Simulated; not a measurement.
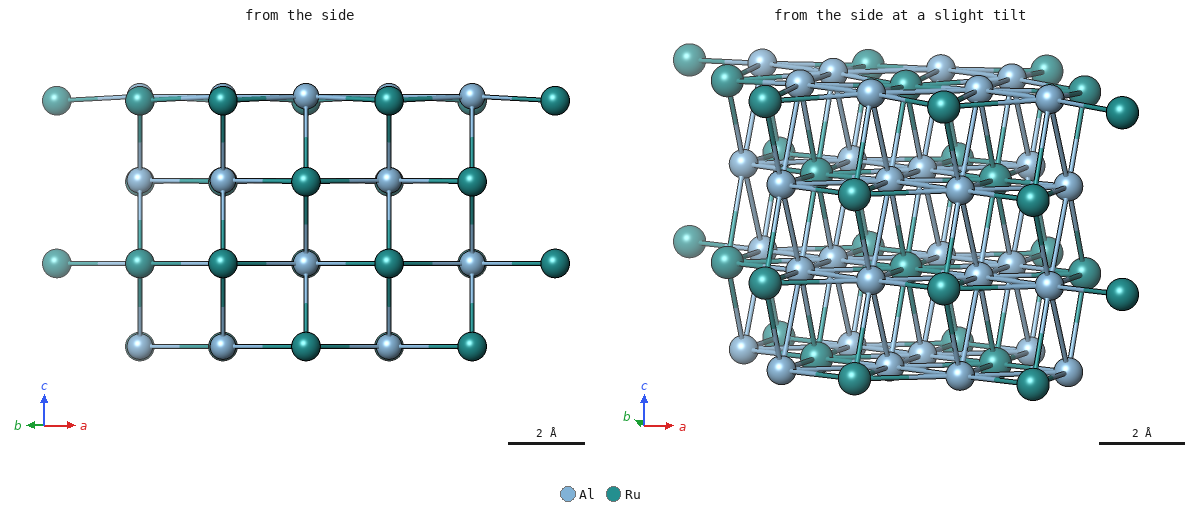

A ball-and-stick picture of a periodic slab, seen from the side and from the side at a slight tilt. The surface normal points up in side views; the vacuum is left out. 2×2 cells are drawn in the plane, with atoms at the edges repeated.

The cell holds 8 Al, 4 Ru. The slab was cut from bulk Al2Ru (I4/mmm).

What do the upper and lower surfaces expose?

Answer. The top face ends in Al and Ru, the bottom face in Al and Ru. The two faces are alike.

How thick is it?

Answer. About 7 Å from the lowest to the highest atom.

Go down through the slab and list the planes.

Answer. Four planes: Al2Ru / Al2Ru / Al2Ru / Al2Ru.

On which plane does the slab lie?

Answer. (1 1 0).

Calculation details: DFT r2SCAN, scalar-relativistic, plane waves, PAW; a basis cut at 500 eV, k-point mesh 7×7×1, Gaussian smearing of 0.1 eV, no spin polarisation.

Predict the work functions of both surfaces.

Answer. 4.46 eV at the top and 4.43 eV at the bottom.

Its origin is a structure based on an entry of the Materials Project, from which, or from its relaxed cell, a slab was cut. The atoms were relaxed in a fixed cell with DFT r2SCAN, scalar-relativistic, plane waves, PAW, but for six held in place.

Some atoms or directions were held in place while the rest relaxed, and force components of up to 1.0 eV/Å remain.

A run of the r2SCAN relaxation behind this (12 atoms in its input) took 2.2 min on 2 threads of Intel Xeon 6975P-C (Granite Rapids), with a peak memory of 1.8 GiB. The command was `dft run input.yaml --threads 2 --pin off --max-ram 5120MiB --backend cpu --events-out ev --progress --plain --runs-dir out`. The host was shared, so the time is rough. The program was a development build.
